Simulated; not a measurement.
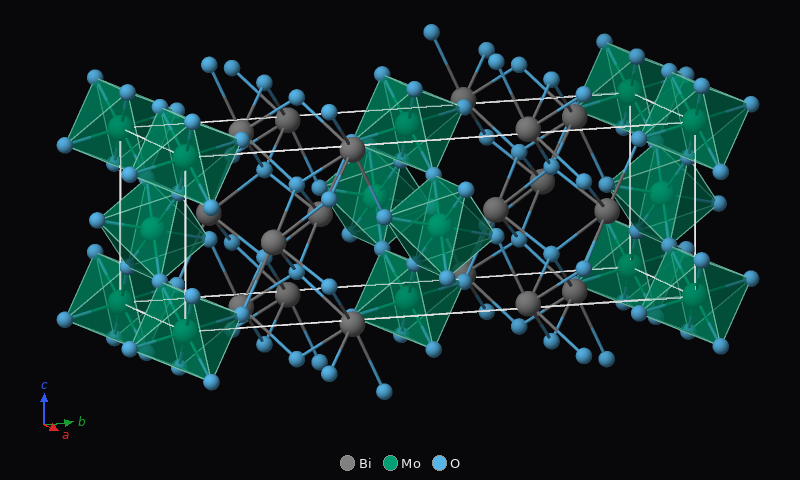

View slightly off an axis, drawn as a polyhedral model. Lines trace the edges of the conventional unit cell. Some neighbours outside the box are added.

Bi2MoO6, space group Cmce (No. 64), a = 5.375 Å, b = 16.629 Å, c = 5.386 Å, α = 90.00°, β = 90.00°, γ = 90.00°. Source of the structure: a structure listed in the Materials Project. Earlier steps of the study may have refined or changed the cell and positions. It was the input of a calculation with the program.

This one geometry was computed with an electronic-structure code (DFT, plane waves, PAW) at five levels of theory: HSE06, r2SCAN, PBE with spin-orbit coupling, PBE0 and PBE. It was relaxed beforehand with r2SCAN.

Which level gives the highest pressure at this volume, and what does that say about its equilibrium volume?

Answer. Highest: PBE with spin-orbit coupling (5.3 GPa) and PBE (5.1 GPa), which points to the largest equilibrium volume. Lowest, with the smallest volume: HSE06 (-2.8 GPa) and PBE0 (-2.9 GPa). Levels within 0.5 GPa of each other can't be told apart.

How does the band gap change with the level of theory?

Answer. PBE: a gap of 0.29 eV, indirect; PBE with spin-orbit coupling: a gap of 0.29 eV, indirect; r2SCAN: a gap of 0.46 eV, indirect; HSE06: a gap of 1.01 eV, indirect; PBE0: a gap of 1.68 eV, indirect.

Collect the results in a table.

Answer.
| level | cutoff (eV) | k-mesh of the run's cell | gap (eV) | pressure (GPa) |
| --- | --- | --- | --- | --- |
| HSE06 | 420 | 4×4×4 | 1.01 | -2.8 |
| r2SCAN | 500 | 6×6×6 | 0.46 | 0.0 |
| PBE with spin-orbit coupling | 420 | 6×6×6 | 0.29 | 5.3 |
| PBE0 | 420 | 4×4×4 | 1.68 | -2.9 |
| PBE | 420 | 6×6×6 | 0.29 | 5.1 |

Gaps are taken on the k-mesh, the band path or extra points of each run.

Timing: 5 timed runs behind this (inputs of 18 atoms) needed 12 s to 3.7 min of wall time each (median 13 s), on one NVIDIA H100 GPU, with 2 threads of AMD EPYC 7R13 (Zen 3). Among them: PBE band structure, 12 s; r2SCAN single point, 13 s; HSE06 single point, 3.6 min; PBE0 single point, 3.7 min. This isn't a like-for-like benchmark. The hosts were shared with other jobs. The program was a development build.
